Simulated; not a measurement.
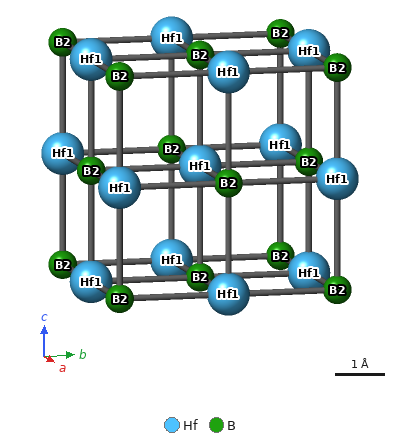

Fig. 1: The structure (ball-and-stick view of the cell 4 times as large as that of the calculation, set on its symmetry axes, seen slightly off an axis; atoms are numbered from 1 in the order of the input).

## What a change does: single-point calculation on HfB

System: HfB (Fm-3m, 2 atoms in the cell).
Method of run A: Kohn-Sham DFT of a periodic cell, PBE0, built-in PAW, no spin polarisation.

The structure derives from an entry of the Crystallography Open Database. Text and figures count atoms from 1; the logs count them from 0 in places.

The input, run A:
```yaml
crystal:
  lattice:
    - [0.0, 2.31, 2.31]
    - [2.31, 0.0, 2.31]
    - [2.31, 2.31, 0.0]
  atoms:
    - { symbol: Hf, position: [0.5, 0.5, 0.5] }
    - { symbol: B, position: [0.0, 0.0, 0.0] }
hamiltonian:
  xc: pbe0
  pseudopotentials: { kind: paw }
kpoints:
  mp_grid: { grid: [6, 6, 6] }
scf:
  occupations: { method: fermi_dirac, width: 0.05 }
output:
  forces: true
  stress: true
  eigenvalues: true
```

Hardware: 1 × NVIDIA H100 80GB HBM3, 2 threads of AMD EPYC (Zen 3), 144 GiB of memory available, shared host.

Output, shortened to warnings, some set-up lines, iterations and results (run A):
```
Warning: output.stress: scf.convergence.dr2_threshold = 1e-7 eV (the SCF's general default) is looser than the 2e-10 eV advised for a printed stress (1e-10 eV for each atom of the cell: 2). What an SCF threshold leaves in a stress goes as its square root, and in the free energy as the threshold itself, and one threshold admits the most on a small cell: of the crystals measured, under no hybrid …
Warning: output.stress: scf.exx.energy_threshold = 1e-6 eV is looser than the 2e-8 eV advised for a stress under a hybrid functional (1e-8 eV for each atom of the cell: 2). Every SCF of the exchange loop can meet its threshold on dr2 while the loop round them stops early: no threshold on dr2 bounds what that leaves in the stress. Set scf.exx.energy_threshold to 2e-8 eV or tighter. The threshold …
Basis set: ecut = 420 eV, 531 PW (Γ), exchange–correlation on 48×48×48 points (8 copies of the dense FFT grid, shifted against one another)
Symmetry: 48 space group operations
k-points: 16 of 216
Initial density: superposition of atomic densities (neutral atoms: chi_scale 0, normalization atom), corrected by the library's trained network
[...]
SCF iter   1: F=—  HF=-15877.832681 eV  |F-HF|=—  |Δ(HF+E_count)|=         —  Δρ=2.98e-3  dr2=1.49e-3  ethr=1.77e-3  ⟨swp⟩=5.2  Hψ=1151  notcnv=0
SCF iter   2: F=—  HF=-15877.832779 eV  |F-HF|=—  |Δ(HF+E_count)|=   9.78e-5  Δρ=1.45e-3  dr2=3.82e-4  ethr=5.13e-6  ⟨swp⟩=3.8  Hψ=859  notcnv=0
SCF iter   3: F=—  HF=-15877.832721 eV  |F-HF|=—  |Δ(HF+E_count)|=   5.73e-5  Δρ=6.89e-4  dr2=6.59e-5  ethr=1.32e-6  ⟨swp⟩=3.2  Hψ=761  notcnv=0
SCF iter   4: F=—  HF=-15877.832713 eV  |F-HF|=—  |Δ(HF+E_count)|=   8.50e-6  Δρ=1.23e-4  dr2=1.58e-6  ethr=5.55e-9  ⟨swp⟩=2.4  Hψ=1234  notcnv=0
SCF iter   5: F=—  HF=-15877.832714 eV  |F-HF|=—  |Δ(HF+E_count)|=   7.37e-7  Δρ=2.37e-5  dr2=1.66e-7  ethr=5.45e-9  ⟨swp⟩=3.2  Hψ=637  notcnv=0
[... 15 lines ...]
SCF iter   3: F=—  HF=-15875.830492 eV  |F-HF|=—  |Δ(HF+E_count)|=   8.06e-8  Δρ=5.59e-6  dr2=4.25e-6  ethr=7.52e-10  ⟨swp⟩=3.0  Hψ=799  notcnv=0
SCF iter   4: F=—  HF=-15875.830596 eV  |F-HF|=—  |Δ(HF+E_count)|=   1.04e-4  Δρ=1.51e-5  dr2=5.62e-8  ethr=9.90e-12  ⟨swp⟩=5.7  Hψ=1362  notcnv=0
SCF iter   5: F=—  HF=-15875.830596 eV  |F-HF|=—  |Δ(HF+E_count)|=   4.25e-8  Δρ=1.25e-6  dr2=2.66e-8  ethr=9.90e-12  ⟨swp⟩=4.0  Hψ=879  notcnv=0
SCF iter   6: F=-15875.830596 eV  HF=-15875.830596 eV  |F-HF|=1.02e-9  |Δ(HF+E_count)|=   2.68e-7  Δρ=2.40e-6  dr2=1.50e-9  ethr=1.00e-12  ⟨swp⟩=5.4  Hψ=1034  notcnv=0
SCF 4 converged in 6 iterations: F = -15875.830596 eV  dr2 = 1.50e-9
  Residual-converged pass: ⟨swp⟩=1.9  Hψ=348  notcnv=0  max |occ|·‖R‖ = 2.4e-6 eV (tolerance 2.4e-6 eV)  dr2=1.50e-9  dr2_onsite=6.02e-10  max |Δocc| = 4.9e-15
hybrid outer 3: dexx = +8.757e-6 eV, tail = 5.67e-8 eV, Δε = 2.48e-2 eV (about 6.87e-4 eV left of the loop's levels)
hybrid SCF converged: 3 outer / 14 inner (+7 warm-up), last move |dexx| = 8.76e-6 eV, tail = 5.67e-8 eV
Stability not checked: this state was not tested for a lower state beside it, because the functional holds exact exchange (a hybrid, or Hartree-Fock), whose exchange loop this test does not read (fock_operator; see scf.lower_state_search)
Free energy (F): -15875.830596 eV
Frozen-core exchange: fock
Harris-Foulkes:  -15875.830596 eV  (|F-HF|=1.02e-9)
Internal energy: -15875.822351 eV  (E = F + TS)
E sigma→0 (E₀):  -15875.826474 eV
Entropy (-TS):   -0.008245 eV (-4.122 meV/atom)
Fermi energy:    19.117338 eV
--- Per-component energies (eV) ---
  E_band       = 36.655995
  E_kinetic    = 474.602504
  E_local      = -5005.704062  (includes V_loc(G=0)·N_el)
  E_nonlocal   = -1244.295041
  E_hartree    = 2384.912407
  E_xc         = -256.716412
  E_vxc        = -236.574477  (∫ρ·V_xc dr)
  E_exx        = -132.370139  (= α·E_x^exact, valence–valence)
  E_paw        = -6938.056465  (= ΣΔE_a)
  E_vpaw       = 1543.541102  (= ΣTr[D̂ρ^β])
  E_aug_tail   = -0.000004  (compensation charges beyond the density's cutoff)
  E_ewald      = -5159.294563
  E_core_change = 1.099423  (= ΣΔE_core)
  E_smearing   = -0.008245  (= −TS)
  E_closure    = 0.000000  (closes the sum)
  Σ components = -15875.830596   (vs F -15875.830596, Δ=0.00e0)
--- Forces (eV/Å), atoms counted from 1 ---
  atom   1  Hf     0.00000000     0.00000000     0.00000000
  atom   2  B     -0.00000000     0.00000000    -0.00000000
  max |Σ_I F_I| component: 9.35e-28 eV/Å
--- Stress (GPa, compression-positive) ---
       29.501224      -0.000000       0.000000
        0.000000      29.501224      -0.000000
        0.000000      -0.000000      29.501224
  P = ⅓ Tr σ = 29.5012 GPa (295.012 kbar)
```

For run B the input was changed thus:
```diff
-  mp_grid: { grid: [6, 6, 6] }
+  mp_grid: { grid: [8, 8, 8] }
```

What does this change do to the results?

The free energy of run B is 13.3 meV per atom higher, which measures how much it depends on this numerical setting. The pressure goes from 29.50 to 29.78 GPa. The SCF takes 23 iterations against 21. The irreducible k-points go from 16 to 29.

Output, shortened to warnings, some set-up lines, iterations and results (run B):
```
Warning: output.stress: scf.convergence.dr2_threshold = 1e-7 eV (the SCF's general default) is looser than the 2e-10 eV advised for a printed stress (1e-10 eV for each atom of the cell: 2). What an SCF threshold leaves in a stress goes as its square root, and in the free energy as the threshold itself, and one threshold admits the most on a small cell: of the crystals measured, under no hybrid …
Warning: output.stress: scf.exx.energy_threshold = 1e-6 eV is looser than the 2e-8 eV advised for a stress under a hybrid functional (1e-8 eV for each atom of the cell: 2). Every SCF of the exchange loop can meet its threshold on dr2 while the loop round them stops early: no threshold on dr2 bounds what that leaves in the stress. Set scf.exx.energy_threshold to 2e-8 eV or tighter. The threshold …
Basis set: ecut = 420 eV, 531 PW (Γ), exchange–correlation on 48×48×48 points (8 copies of the dense FFT grid, shifted against one another)
Symmetry: 48 space group operations
k-points: 29 of 512
Initial density: superposition of atomic densities (neutral atoms: chi_scale 0, normalization atom), corrected by the library's trained network
[...]
SCF iter   1: F=—  HF=-15877.803437 eV  |F-HF|=—  |Δ(HF+E_count)|=         —  Δρ=2.54e-3  dr2=9.22e-4  ethr=1.77e-3  ⟨swp⟩=5.2  Hψ=2093  notcnv=0
SCF iter   2: F=—  HF=-15877.803653 eV  |F-HF|=—  |Δ(HF+E_count)|=   2.15e-4  Δρ=1.63e-3  dr2=4.67e-4  ethr=3.18e-6  ⟨swp⟩=4.1  Hψ=1591  notcnv=0
SCF iter   3: F=—  HF=-15877.803622 eV  |F-HF|=—  |Δ(HF+E_count)|=   3.07e-5  Δρ=1.01e-3  dr2=1.87e-4  ethr=1.61e-6  ⟨swp⟩=3.0  Hψ=1176  notcnv=0
SCF iter   4: F=—  HF=-15877.803594 eV  |F-HF|=—  |Δ(HF+E_count)|=   2.77e-5  Δρ=1.62e-4  dr2=3.83e-6  ethr=1.31e-8  ⟨swp⟩=3.0  Hψ=2101  notcnv=0
SCF iter   5: F=—  HF=-15877.803599 eV  |F-HF|=—  |Δ(HF+E_count)|=   5.02e-6  Δρ=5.40e-5  dr2=3.61e-7  ethr=1.31e-8  ⟨swp⟩=3.0  Hψ=1229  notcnv=0
[... 18 lines ...]
SCF iter   5: F=-15875.804096 eV  HF=-15875.804096 eV  |F-HF|=4.24e-9  |Δ(HF+E_count)|=   3.85e-7  Δρ=4.14e-6  dr2=5.48e-9  ethr=4.46e-12  ⟨swp⟩=4.9  Hψ=1949  notcnv=0
SCF 4 converged in 5 iterations: F = -15875.804096 eV  dr2 = 5.48e-9
SCF iter   1: F=—  HF=-15875.804096 eV  |F-HF|=—  |Δ(HF+E_count)|=         —  Δρ=4.27e-6  dr2=4.22e-9  ethr=2.94e-9  ⟨swp⟩=3.6  Hψ=1171  notcnv=0
SCF iter   2: F=-15875.804096 eV  HF=-15875.804096 eV  |F-HF|=3.46e-11  |Δ(HF+E_count)|=   1.89e-9  Δρ=7.92e-7  dr2=1.42e-10  ethr=1.44e-11  ⟨swp⟩=3.7  Hψ=1351  notcnv=0
SCF 5 converged in 2 iterations: F = -15875.804096 eV  dr2 = 1.42e-10
  Residual-converged pass: ⟨swp⟩=2.4  Hψ=976  notcnv=0  max |occ|·‖R‖ = 2.3e-6 eV (tolerance 2.4e-6 eV)  dr2=1.44e-10  dr2_onsite=2.90e-11  max |Δocc| = 8.4e-14
hybrid outer 4: dexx = +7.649e-10 eV, tail = 3.90e-10 eV, Δε = 1.46e-4 eV (about 2.38e-5 eV left of the loop's levels), ΔF = 2.29e-27 eV/Å (tail 1.61e-27)
hybrid SCF converged: 4 outer / 15 inner (+8 warm-up), last move |dexx| = 7.65e-10 eV, tail = 3.90e-10 eV
Stability not checked: this state was not tested for a lower state beside it, because the functional holds exact exchange (a hybrid, or Hartree-Fock), whose exchange loop this test does not read (fock_operator; see scf.lower_state_search)
Free energy (F): -15875.804096 eV
Frozen-core exchange: fock
Harris-Foulkes:  -15875.804096 eV  (|F-HF|=3.46e-11)
Internal energy: -15875.802391 eV  (E = F + TS)
E sigma→0 (E₀):  -15875.803243 eV
Entropy (-TS):   -0.001705 eV (-0.852 meV/atom)
Fermi energy:    19.659071 eV
--- Per-component energies (eV) ---
  E_band       = 36.792111
  E_kinetic    = 474.799972
  E_local      = -5005.930090  (includes V_loc(G=0)·N_el)
  E_nonlocal   = -1244.342367
  E_hartree    = 2384.996492
  E_xc         = -256.717532
  E_vxc        = -236.580479  (∫ρ·V_xc dr)
  E_exx        = -132.388945  (= α·E_x^exact, valence–valence)
  E_paw        = -6938.024776  (= ΣΔE_a)
  E_vpaw       = 1543.629510  (= ΣTr[D̂ρ^β])
  E_aug_tail   = -0.000004  (compensation charges beyond the density's cutoff)
  E_ewald      = -5159.294563
  E_core_change = 1.099423  (= ΣΔE_core)
  E_smearing   = -0.001705  (= −TS)
  E_closure    = -0.000000  (closes the sum)
  Σ components = -15875.804096   (vs F -15875.804096, Δ=1.82e-12)
--- Forces (eV/Å), atoms counted from 1 ---
  atom   1  Hf    -0.00000000     0.00000000     0.00000000
  atom   2  B     -0.00000000     0.00000000     0.00000000
  max |Σ_I F_I| component: 6.78e-28 eV/Å
--- Stress (GPa, compression-positive) ---
       29.781730       0.000000       0.000000
        0.000000      29.781730      -0.000000
        0.000000       0.000000      29.781730
  P = ⅓ Tr σ = 29.7817 GPa (297.817 kbar)
```

The two runs side by side:

```csv
quantity,run A,run B
outcome,converged,converged
free energy per atom (eV),−7937.9153,−7937.9020
"energy per atom, smearing taken to zero (eV)",−7937.9132,−7937.9016
gap on the mesh (eV),0.00,0.00
pressure (GPa),29.50,29.78
largest force (eV/Å),0.000,0.000
SCF iterations,21,23
irreducible k-points,16,29
plane waves at Γ,531,531
wall time (shared host),38 s,44 s
```

For both runs: Warnings: the exchange loop's threshold is looser than advised for the stress; the SCF threshold is looser than advised for the printed stress. Spin–orbit coupling is left out, which matters for Hf. The cell is under a pressure of 30 GPa at this level, so it is not at its volume of zero pressure.
